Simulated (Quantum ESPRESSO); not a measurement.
## Single-point calculation, with input and output: SiC

System: SiC (F-43m, 2 atoms in the cell).
Method: Kohn-Sham DFT of a periodic cell, SCAN, SG15 PBE 1.2, no spin polarisation (Quantum ESPRESSO 7.5).

The structure derives from an entry of the Crystallography Open Database. The volume is scaled by 0.98.

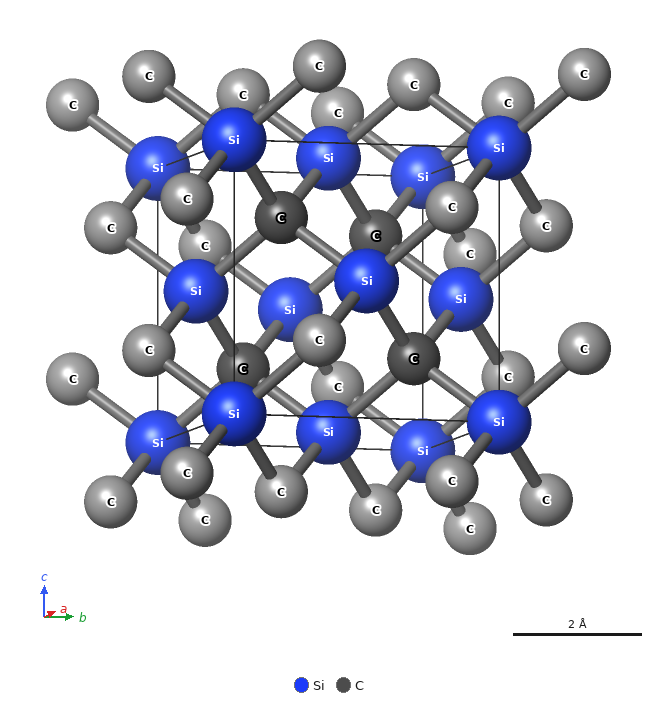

**Figure 1.** The input geometry (ball-and-stick view of the cell 4 times as large as that of the calculation, set on its symmetry axes, seen at an oblique angle; neighbours outside the cell are drawn fainter).

Input file
```
&CONTROL
  calculation = 'scf'
  prefix = 'pwscf'
  outdir = './tmp'
  pseudo_dir = './pseudo'
  tprnfor = .true.
  tstress = .true.
  disk_io = 'nowf'
/
&SYSTEM
  ibrav = 0
  nat = 2
  ntyp = 2
  ecutwfc = 88
  nbnd = 9
  input_dft = 'scan'
  occupations = 'smearing'
  smearing = 'fd'
  degauss = 0.00367493
  nosym = .true.
  nr1 = 36
  nr2 = 36
  nr3 = 36
/
&ELECTRONS
  conv_thr = 1d-08
  electron_maxstep = 120
  mixing_beta = 0.5
/
ATOMIC_SPECIES
Si    28.0850 Si_ONCV_PBE-1.2.upf
C     12.0110 C_ONCV_PBE-1.2.upf
CELL_PARAMETERS angstrom
   0.0000000000    2.1643753983    2.1643753983
   2.1643753983    0.0000000000    2.1643753983
   2.1643753983    2.1643753983    0.0000000000
ATOMIC_POSITIONS crystal
Si     0.0000000000    0.0000000000    0.0000000000
C      0.7500000000    0.7500000000    0.7500000000
K_POINTS automatic
8 8 8 0 0 0
```

Hardware: 2 threads of Arm Neoverse V1, 24 GiB of memory available, shared host.

Command:
```bash
OMP_NUM_THREADS=1 mpirun -n 2 pw.x -nk 2 -in pw.in > pw.out
```

What the program printed
```
This program is part of the open-source Quantum ESPRESSO suite
     for quantum simulation of materials; please cite
         "P. Giannozzi et al., J. Phys.:Condens. Matter 21 395502 (2009);
         "P. Giannozzi et al., J. Phys.:Condens. Matter 29 465901 (2017);
         "P. Giannozzi et al., J. Chem. Phys. 152 154105 (2020);
          URL
     in publications or presentations arising from this work. More details at

     IMPORTANT: XC functional enforced from input :
     Exchange-correlation= SCAN
                           (   0   0   0   0   0 263 267)
     Any further DFT definition will be discarded
     Please, verify this is what you really want

     K-points division:     npool     =       2
     Subspace diagonalization in iterative solution of the eigenvalue problem:
     a serial algorithm will be used

     G-vector sticks info
     --------------------
     sticks:   dense  smooth     PW     G-vecs:    dense   smooth      PW
     Sum         817     817    253                15353    15353    2733

     Using Slab Decomposition

     bravais-lattice index     =            0
     lattice parameter (alat)  =       5.7842  a.u.
     unit-cell volume          =     136.8436 (a.u.)^3
     number of atoms/cell      =            2
     number of atomic types    =            2
     number of electrons       =         8.00
     number of Kohn-Sham states=            9
     kinetic-energy cutoff     =      88.0000  Ry
     charge density cutoff     =     352.0000  Ry
     scf convergence threshold =      1.0E-08
     mixing beta               =       0.5000
     number of iterations used =            8  plain     mixing
     Exchange-correlation= SCAN
                           (   0   0   0   0   0 263 267)

     celldm(1)=   5.784242  celldm(2)=   0.000000  celldm(3)=   0.000000
     celldm(4)=   0.000000  celldm(5)=   0.000000  celldm(6)=   0.000000

     crystal axes: (cart. coord. in units of alat)
               a(1) = (   0.000000   0.707107   0.707107 )
               a(2) = (   0.707107   0.000000   0.707107 )
               a(3) = (   0.707107   0.707107   0.000000 )

     reciprocal axes: (cart. coord. in units 2 pi/alat)
               b(1) = ( -0.707107  0.707107  0.707107 )
               b(2) = (  0.707107 -0.707107  0.707107 )
               b(3) = (  0.707107  0.707107 -0.707107 )

     PseudoPot. # 1 for Si read from file:
     Si_ONCV_PBE-1.2.upf
     Pseudo is Norm-conserving, Zval =  4.0
     Generated using ONCVPSP code by D. R. Hamann
     Using radial grid of  602 points,  4 beta functions with:
                l(1) =   0
                l(2) =   0
                l(3) =   1
                l(4) =   1

     PseudoPot. # 2 for C  read from file:
     C_ONCV_PBE-1.2.upf
     Pseudo is Norm-conserving, Zval =  4.0
     Generated using ONCVPSP code by D. R. Hamann
     Using radial grid of  602 points,  4 beta functions with:
                l(1) =   0
                l(2) =   0
                l(3) =   1
                l(4) =   1

     atomic species   valence    mass     pseudopotential
     Si                4.00    28.08500     Si( 1.00)
     C                 4.00    12.01100     C ( 1.00)

     No symmetry found

   Cartesian axes

     site n.     atom                  positions (alat units)
         1        Si     tau(   1) = (   0.0000000   0.0000000   0.0000000  )
         2        C      tau(   2) = (   1.0606602   1.0606602   1.0606602  )

     number of k points=   260  Fermi-Dirac smearing, width (Ry)=  0.0037

     Number of k-points >= 100: set verbosity='high' to print them.

     Dense  grid:    15353 G-vectors     FFT dimensions: (  36,  36,  36)

     WARNING: libxc functional with ID  263 depends
      on external parameters: check the user_guide of
      QE if you need to modify them or to check their
      default values.

     Initial potential from superposition of free atoms

     starting charge       7.9468, renormalised to       8.0000
     Starting wfcs are random

     Self-consistent Calculation

     iteration #  1     ecut=    88.00 Ry     beta= 0.50
     Davidson diagonalization with overlap
     ethr =  1.00E-02,  avg # of iterations =  8.3

     total energy              =     -19.23392386 Ry
     estimated scf accuracy    <       2.02955999 Ry

     iteration #  2     ecut=    88.00 Ry     beta= 0.50
     Davidson diagonalization with overlap
     ethr =  1.00E-02,  avg # of iterations =  1.0

     total energy              =     -19.30444126 Ry
     estimated scf accuracy    <       0.18576234 Ry

     iteration #  3     ecut=    88.00 Ry     beta= 0.50
     Davidson diagonalization with overlap
     ethr =  2.32E-03,  avg # of iterations =  1.0

     total energy              =     -19.30971028 Ry
     estimated scf accuracy    <       0.01954050 Ry

     iteration #  4     ecut=    88.00 Ry     beta= 0.50
     Davidson diagonalization with overlap
     ethr =  2.44E-04,  avg # of iterations =  1.1

     total energy              =     -19.31036766 Ry
     estimated scf accuracy    <       0.00006021 Ry

     iteration #  5     ecut=    88.00 Ry     beta= 0.50
     Davidson diagonalization with overlap
     ethr =  7.53E-07,  avg # of iterations =  6.1

     total energy              =     -19.31049195 Ry
     estimated scf accuracy    <       0.00009294 Ry

     iteration #  6     ecut=    88.00 Ry     beta= 0.50
     Davidson diagonalization with overlap
     ethr =  7.53E-07,  avg # of iterations =  1.0

     total energy              =     -19.31050104 Ry
     estimated scf accuracy    <       0.00000360 Ry

     iteration #  7     ecut=    88.00 Ry     beta= 0.50
     Davidson diagonalization with overlap
     ethr =  4.50E-08,  avg # of iterations =  2.0

     total energy              =     -19.31050234 Ry
     estimated scf accuracy    <       0.00000102 Ry

     iteration #  8     ecut=    88.00 Ry     beta= 0.50
     Davidson diagonalization with overlap
     ethr =  1.28E-08,  avg # of iterations =  1.9

     total energy              =     -19.31050250 Ry
     estimated scf accuracy    <       0.00000001 Ry

     iteration #  9     ecut=    88.00 Ry     beta= 0.50
     Davidson diagonalization with overlap
     ethr =  1.65E-10,  avg # of iterations =  3.0

     End of self-consistent calculation

     Number of k-points >= 100: set verbosity='high' to print the bands.

     the Fermi energy is    10.4600 ev

!    total energy              =     -19.31050251 Ry
     estimated scf accuracy    <          7.3E-09 Ry
     smearing contrib. (-TS)   =      -0.00000000 Ry
     internal energy E=F+TS    =     -19.31050251 Ry

     The total energy is F=E-TS. E is the sum of the following terms:
     one-electron contribution =       5.53906043 Ry
     hartree contribution      =       2.35194883 Ry
     xc contribution           =      -6.12885854 Ry
     ewald contribution        =     -21.07265323 Ry

     convergence has been achieved in   9 iterations

     Forces acting on atoms (cartesian axes, Ry/au):

     atom    1 type  1   force =    -0.00000006   -0.00000013   -0.00000014
     atom    2 type  2   force =     0.00000006    0.00000013    0.00000014

     Total force =     0.000000     Total SCF correction =     0.000000
     SCF correction compared to forces is large: reduce conv_thr to get better values

     Computing stress (Cartesian axis) and pressure

          total   stress  (Ry/bohr**3)                   (kbar)     P=       59.77
   0.00040633  -0.00000000  -0.00000000           59.77       -0.00       -0.00
  -0.00000000   0.00040633  -0.00000000           -0.00       59.77       -0.00
  -0.00000000  -0.00000000   0.00040633           -0.00       -0.00       59.77

=------------------------------------------------------------------------------=
   JOB DONE.
=------------------------------------------------------------------------------=
```

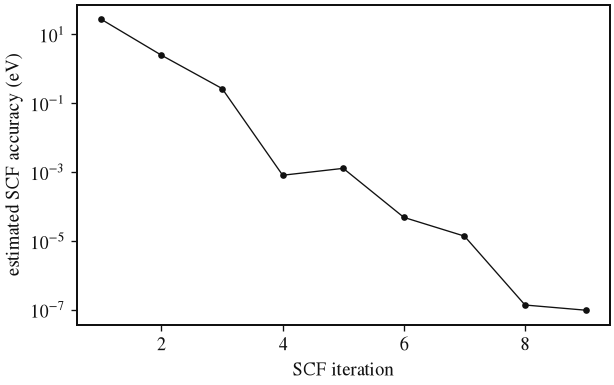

**Figure 2.** Convergence of the self-consistent field: estimated SCF accuracy against the iteration. The field takes 9 iterations in all.

Results in brief

```csv
quantity,value
outcome,converged
space group (tolerance 0.01 Å),F-43m (216)
electrons treated,8
free energy,−262.7328 eV
Fermi energy,10.460 eV
gap on the k-point mesh,1.68 eV
pressure,5.98 GPa
largest force (length of the vector),under 0.001 eV/Å
wall time,2.2 min (CPU time 4.4 min)
peak memory,0.2 GiB
```

Remarks

Further notes kept with the run: potentials made for another functional. Notes on the run: SCF correction compared to forces is large. Points of doubt noted for this run: potentials made for another functional. The cell is under a pressure of 6.0 GPa at this level, so it is not at its volume of zero pressure.
